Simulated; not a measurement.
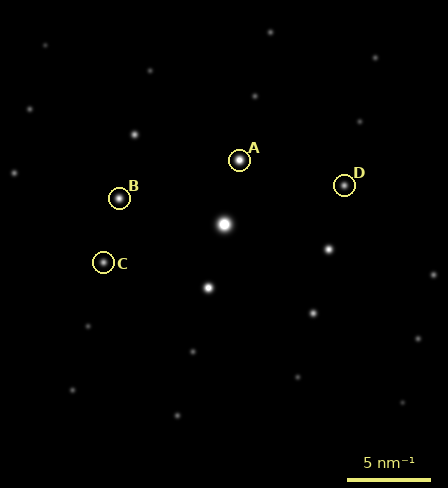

Simulated selected-area electron diffraction pattern (200 kV, kinematic approximation, thin crystal, B = 0.3 Å² for all atoms). The zone axis points towards the electron source and the pattern is seen from the source side.

Crystal: SiC, space group P6_3mc (No. 186), a = 3.076 Å, c = 5.048 Å (hexagonal axes). Structure: the input geometry of an electronic-structure calculation (not necessarily at equilibrium).

```
Si C
1.0
     3.07600    0.00000    0.00000
    -1.53800    2.66389    0.00000
     0.00000    0.00000    5.04800
Si C
2 2
Direct
  0.33333 0.66667 0.00000
  0.66667 0.33333 0.50000
  0.33333 0.66667 0.38500
  0.66667 0.33333 0.88500
```

Spot A is indexed 0 0 -2 and spot B -1 2 0.

### What are the indices of the remaining marked spots?

C = −A + B = -1 2 2 (d = 1.313 Å). D = A − B = 1 -2 -2 (d = 1.313 Å).

### Find the zone axis.

The cross product of A and B is parallel to [210]; every spot obeys hu + kv + lw = 0.

### What are the spacings of A and B and the angle between them?

d(A) = 2.524 Å, d(B) = 1.538 Å, and the angle is 90.0°.

Cost: the run behind this (4 atoms in its input) took 2 s (wall time) on 2 threads of Intel Xeon Platinum 8259CL (Skylake/Cascade Lake), with a peak memory of 0.39 GiB. The host was shared, so the time is rough. The program was a development build.
